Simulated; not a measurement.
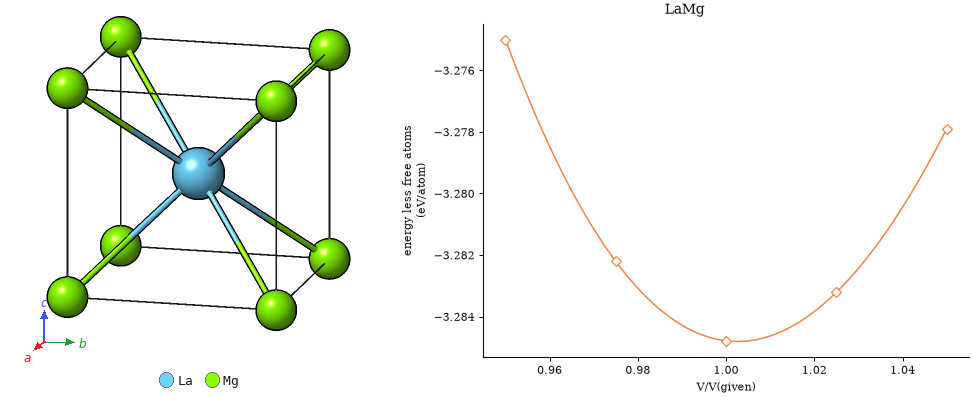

The figure shows the energy less free atoms against V/V(given) for LaMg, space group Pm-3m (No. 221). The conventional cell is drawn beside the plot.

The given structure:
```
La Mg
1.0
     3.96500    0.00000    0.00000
     0.00000    3.96500    0.00000
     0.00000    0.00000    3.96500
La Mg
1 1
Direct
  0.50000 0.50000 0.50000
  0.00000 0.00000 0.00000
```

Computed with an electronic-structure code: periodic Kohn-Sham DFT of a crystal at fixed atoms, scaled to the stated factor times the given cell; pressure positive in compression, energy less spherical unpolarised free atoms. Level: PBE.

```tsv
setting	value
method	all-electron LAPW
relativity	scalar
k mesh	8×8×8
occupations	Fermi–Dirac
smearing width	0.03 eV
basis error target	0.5 (meV/atom)
nucleus	Gaussian
```

V(given) is 31.17 Å³/atom.

From this curve and the settings, what does the calculation give for the pressure at the same points?

The pressure falls from 2.003 GPa at V/V(given) 0.950 to −1.441 GPa at 1.050, and changes sign near 1.003.

| V/V(given) | pressure (GPa) |
| --- | --- |
| 0.950 | 2.003 |
| 0.975 | 0.992 |
| 1.000 | 0.089 |
| 1.025 | −0.719 |
| 1.050 | −1.441 |

Limits of the calculation: no spin-orbit coupling on heavy atoms.

Timing: 5 timed runs behind this (inputs of 2 atoms) took 6.2 to 9.1 s of wall time each (median 6.3 s), on one thread (processor not recorded). The program was a development build.
